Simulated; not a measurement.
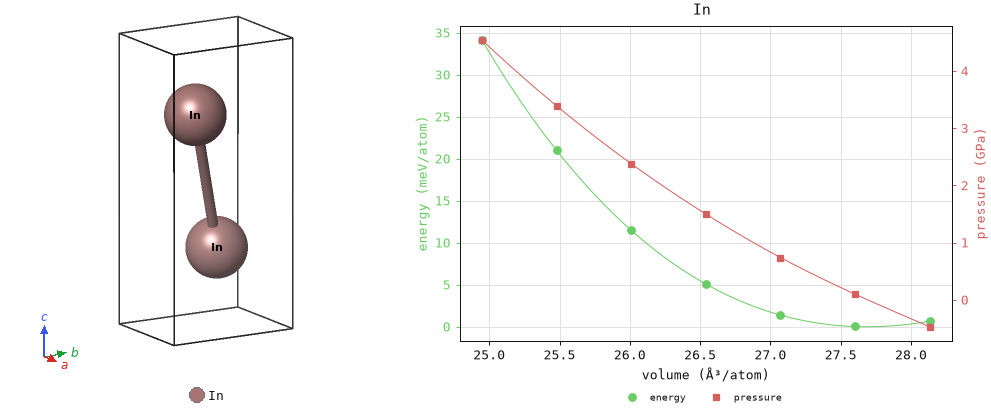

The plot gives the computed energy and pressure against volume for In, space group P6_3/mmc (No. 194). The conventional cell is drawn beside the plot.

Cell as given: a = 3.335 Å, b = 3.335 Å, c = 5.509 Å, α = 90.00°, β = 90.00°, γ = 120.00°; 2 atoms.

How it was computed, with an electronic-structure code: plane-wave DFT, no spin polarisation; energies at scaled volumes of the given cell, shape and fractions fixed, counted from the fit's minimum, third-order Birch-Murnaghan fit. Level: PBE.

- k mesh: 9×9×5
- occupations: Fermi–Dirac
- smearing width: 0.05 eV
- potentials: built-in PAW
- wave cutoff: 420 eV
- density cutoff: 1680 eV

Question: How stiff is the solid, and where is its volume at rest?

Answer: A third-order Birch–Murnaghan fit gives V0 = 27.69 Å³/atom, B0 = 30.8 GPa.

Question: What does the pressure do across the range?

Answer: It falls from 4.54 GPa at volume 24.95 Å³/atom to −0.47 GPa at 28.13 Å³/atom, and changes sign near 27.69 Å³/atom.

Keep in mind: shape and atomic fractions are frozen while scaling, which makes layered, chain and framework solids too stiff.

The computed values:

```tsv
volume (Å³/atom)	energy (meV/atom)	pressure (GPa)
24.95	34.10	4.54
25.48	21.00	3.39
26.01	11.47	2.38
26.54	5.08	1.50
27.07	1.40	0.74
27.60	0.03	0.10
28.13	0.66	-0.47
```

The PBE equation of state behind this (2 atoms in its input) took 6.1 s on 2 threads of Arm Neoverse V2. The host was shared with other jobs. The program was a development build.
